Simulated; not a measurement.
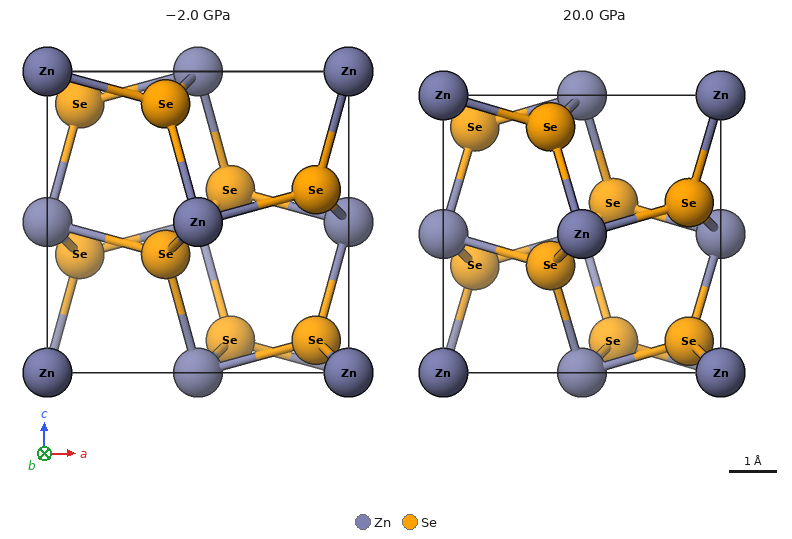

Crystalline ZnSe₂ (set up in Pa-3), relaxed (cell and atoms) at several target pressures. The picture shows the first and the last member. A ball-and-stick model of the cell of the calculation, seen along the b axis.

Computed with an electronic-structure code: DFT PBE, scalar-relativistic, plane waves, PAW. (plane-wave cutoff 420 eV; k-point mesh 4 × 4 × 4 at −2.0 to 5.0, 6 × 6 × 6 at 10.0 and 20.0 GPa; occupations gaussian; smearing width 0.02 eV; no spin polarisation; cell and atoms relaxed; force threshold 0.008 eV/Å)

```
pressure (GPa)  volume (Å³/atom)  a (Å)  band gap (eV)
          −2.0            22.324  6.446           0.67
           0.0            21.479  6.364           0.72
           2.0                 ?      ?              ?
           5.0            19.962  6.210           0.75
          10.0            18.892  6.098           0.61
          20.0            17.404  5.933           0.25
```

Estimate the missing row from the others, and compare with the calculation.

Murnaghan's form V = V₀(1 + B′P/B₀)^(−1/B′), with V₀ = 21.479 Å³ from the row at zero pressure, fits the other rows with B₀ = 57.3 GPa and B′ = 4.49 (largest miss 0.014 Å³). At 2.0 GPa it gives 21.479 × (1 + 4.49 × 2.0/57.3)^(−1/4.49) = 20.794 Å³ per atom. The calculation gives 20.800 Å³/atom (a = 6.296 Å). The estimate is 0.006 Å³/atom too low. For the gap a parabola through the rows −2.0, 0.0, 5.0 gives 0.75 eV, and the calculation 0.74 eV (semilocal gaps, lower than measured ones as a rule). From the first member to the last: Se–Zn 2.713 → 2.483 Å, Se–Se 2.403 → 2.332 Å.

The whole series:

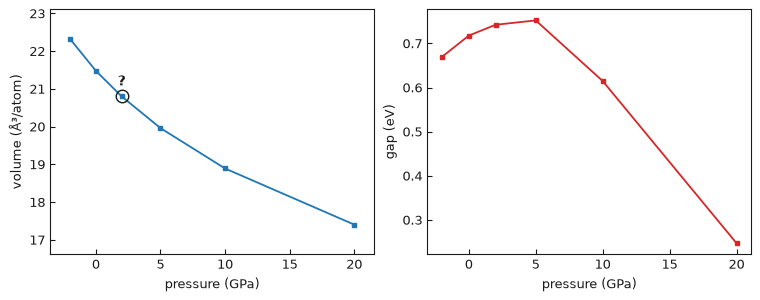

Time and hardware: 6 of the runs behind this (inputs of 12 atoms) took 48 s to 2.5 min of wall time each (median 92 s), on 2 threads of AMD EPYC (Zen 3) or Arm Neoverse V1. Among them: PBE cell relaxation, 48 s. Launch command: `dft run input.yaml --threads 2 --pin off --max-ram 5120MiB --backend cpu --events-out ev --progress --plain --runs-dir out`. The hosts were shared, so the times are rough. The program was a development build.
